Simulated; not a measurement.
The structure in question:

```xyz
8
Lattice="4.6500 0.0000 0.0000 0.0000 4.6500 0.0000 0.0000 0.0000 4.6500" Properties=species:S:1:pos:R:3 pbc="T T T"
Hf    2.3250    0.0000    0.0000
C     0.0000    0.0000    0.0000
Hf    2.3250    2.3250    2.3250
C     0.0000    2.3250    2.3250
Hf    0.0000    0.0000    2.3250
C     2.3250    0.0000    2.3250
Hf    0.0000    2.3250    0.0000
C     2.3250    2.3250    0.0000
```

Q: Give a crystallographic description of this input.

A: The stoichiometry is HfC. It belongs to space group Fm-3m (No. 225) and has a face-centred cubic lattice. Its structure type: rock salt (NaCl type). There are 8 atoms in the cell: 4 Hf, 4 C. The polyhedra are HfC6 octahedra; they share corners and edges. Hf sits among six C in an octahedral arrangement at 2.33 Å. The C atoms are each bonded to six Hf in an octahedral arrangement at 2.33 Å. Some metal-metal contacts may not be counted. The bonds build a three-dimensional framework.

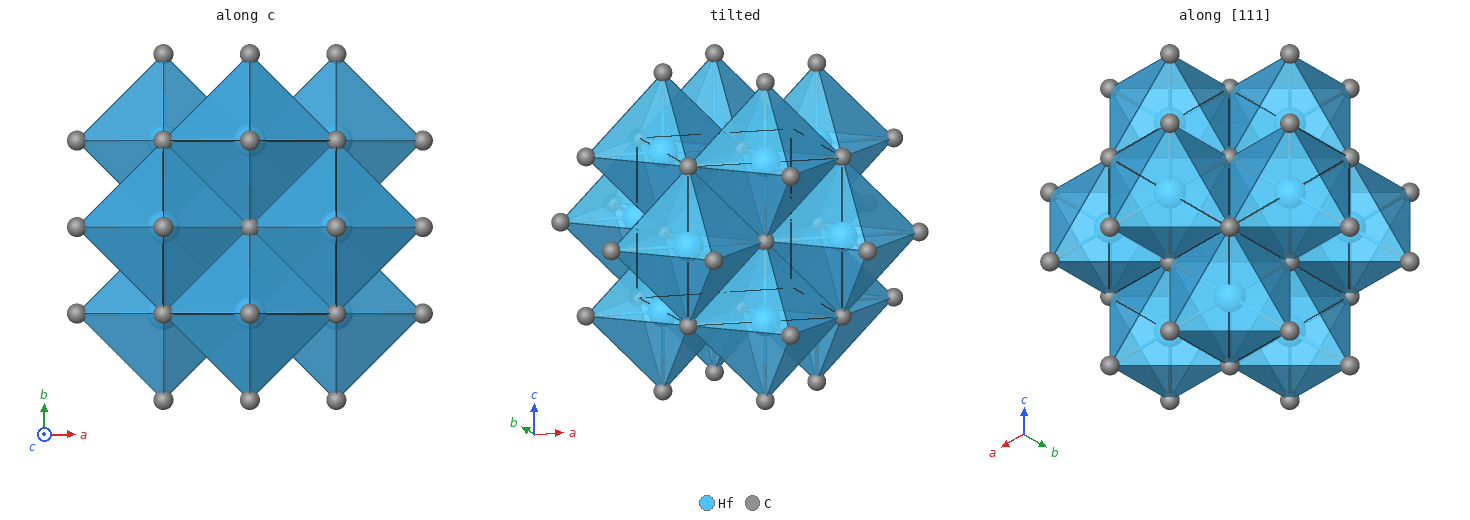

Crystal structure, polyhedral style, seen along the c axis, slightly off an axis and along [111]. Atoms at the boundary of the conventional unit cell (the box) are drawn once for each face, edge or corner they touch. Some atoms of the next cells are drawn as well.

It derives from a structure as deposited in the Crystallography Open Database. Earlier steps of the study may have refined or changed the cell and positions. It was the input of a calculation with the program.

At this level of theory the cell isn't at rest (stretched, at -12 GPa), so its distances can differ from those at equilibrium, the more so the softer the solid.

Cost: the run behind this (2 atoms in its input) took 4.6 s of wall time on one thread (processor not recorded). The program was a development build.
